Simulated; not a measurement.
Input of the run:

```
crystal:
  lattice:
    - [3.9485055651, 0.0, 0.0]
    - [0.0, 3.9485055651, 0.0]
    - [0.0, 0.0, 13.9083290504]
  atoms:
    - { symbol: Bi, position: [0.0, 0.5, 0.8669565197] }
    - { symbol: Bi, position: [0.5, 0.0, 0.1330434803] }
    - { symbol: Bi, position: [0.5, 0.0, 0.589811694] }
    - { symbol: Bi, position: [0.0, 0.5, 0.410188306] }
    - { symbol: S, position: [0.5, 0.0, 0.8929343116] }
    - { symbol: S, position: [0.0, 0.5, 0.1070656884] }
    - { symbol: S, position: [0.0, 0.5, 0.6870207994] }
    - { symbol: S, position: [0.5, 0.0, 0.3129792006] }
    - { symbol: O, position: [0.0, 0.0, 0.5] }
    - { symbol: O, position: [0.5, 0.5, 0.5] }
kpoints:
  mp_grid: { grid: [6, 6, 2] }
  band_path:
    path:
      - [[0.0, 0.0, 0.0], [-2.663949239368e-52, 0.5, 0.0], [0.5, 0.5, 0.0], [0.0, 0.0, 0.0], [0.0, 0.0, 0.5], [-2.663949239368e-52, 0.5, 0.5], [0.5, 0.5, 0.5], [0.0, 0.0, 0.5]]
      - [[-2.663949239368e-52, 0.5, 0.0], [-2.663949239368e-52, 0.5, 0.5]]
      - [[0.5, 0.5, 0.0], [0.5, 0.5, 0.5]]
    npoints: 10
hamiltonian:
  xc: pbe
scf:
  occupations: { method: fermi_dirac, width: 0.02 }
  n_extra_bands: 6
output:
  forces: true
  stress: true
  eigenvalues: true
```

System: Bi₂S₂O, space group P4/nmm (No. 129), 10 atoms in the cell, relaxed with r2SCAN+rVV10.

Computed with an electronic-structure code: PBE, built-in PAW set, no spin polarisation, no spin-orbit coupling, 6×6×2 k mesh, 420 eV cutoff.

What does the calculation give for the electronic structure?

There is a gap; over the k points computed it is 0.96 eV. Within the window shown, the tallest peak of the filled states lies 1.0 eV under the valence-band top, at about 11 states per eV and cell.

Spin-orbit coupling is left out, which matters for Bi. The cell is at 3 GPa in this functional. The cell comes from a database of computed structures, and whether it is the stable form of this composition wasn't checked.

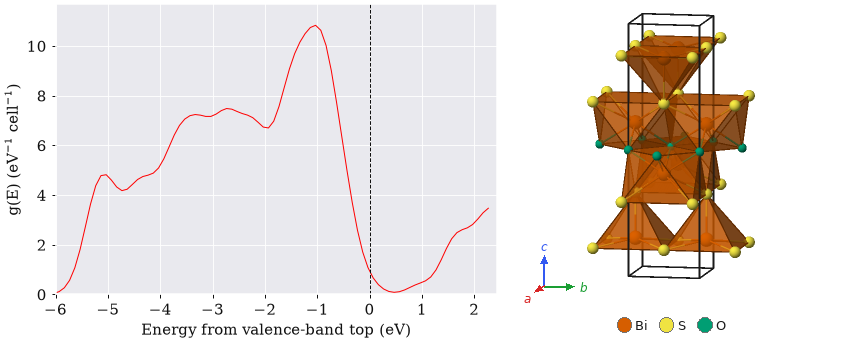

Density of states, beside the structure. Energies are counted from the top of the valence band. The DOS curve is built from the levels of the k mesh with Gaussians 0.55 eV wide, which also blur the band edges; ripples of that width can come from the mesh.

The PBE band structure behind this (10 atoms in its input) took 11 s (wall time) on 4 threads of Arm Neoverse V1. Command: `dft run input.yaml --threads 4 --pin off --max-ram 7372MiB --backend cpu --events-out ev --progress --plain --runs-dir out`. The host was shared, and the program was a development build.
